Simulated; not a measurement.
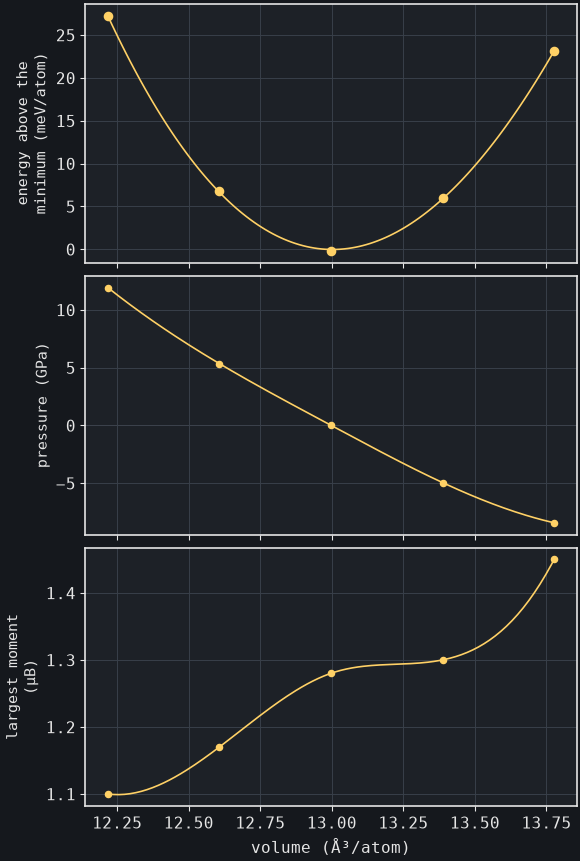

The picture above shows the energy above the minimum, pressure and largest moment against volume for BaRuO₃, space group Pm-3m (No. 221).

Cell as given: a = 4.020 Å, b = 4.020 Å, c = 4.020 Å, α = 90.00°, β = 90.00°, γ = 90.00°; 5 atoms.

Computed with an electronic-structure code: third-order Birch-Murnaghan fit to density functional energies at scaled volumes of the given relaxed cell, shape and atoms relaxed at each volume (as far as symmetry leaves them free); energies count from the fitted minimum; plane waves with PAW datasets, Γ-centred k mesh. Level: r2SCAN, collinear spin. The state reached is ferromagnetic.

- wave cutoff: 500 eV
- k mesh: 10×10×10
- occupations: Gaussian
- smearing width: 0.1 eV

How stiff is the solid, and where is its volume at rest?

A third-order Birch–Murnaghan fit gives V0 = 13.00 Å³/atom, B0 = 172 GPa.

Read off the course of the pressure.

It falls from 11.93 GPa at volume 12.217 Å³/atom to −8.43 GPa at 13.777 Å³/atom, and changes sign near 13.00 Å³/atom.

How does the largest moment vary with volume?

It rises from 1.10 μB at volume 12.217 Å³/atom to 1.45 μB at 13.777 Å³/atom.

Caveats: state may not be the lowest.

Wall time of the runs with 5 atoms in the input, where recorded: r2SCAN single point (4 runs), 22 to 26 s each; r2SCAN cell relaxation, 85 s. They ran on one thread (processor not recorded). Each time covers all that its run computed. The program was a development build.
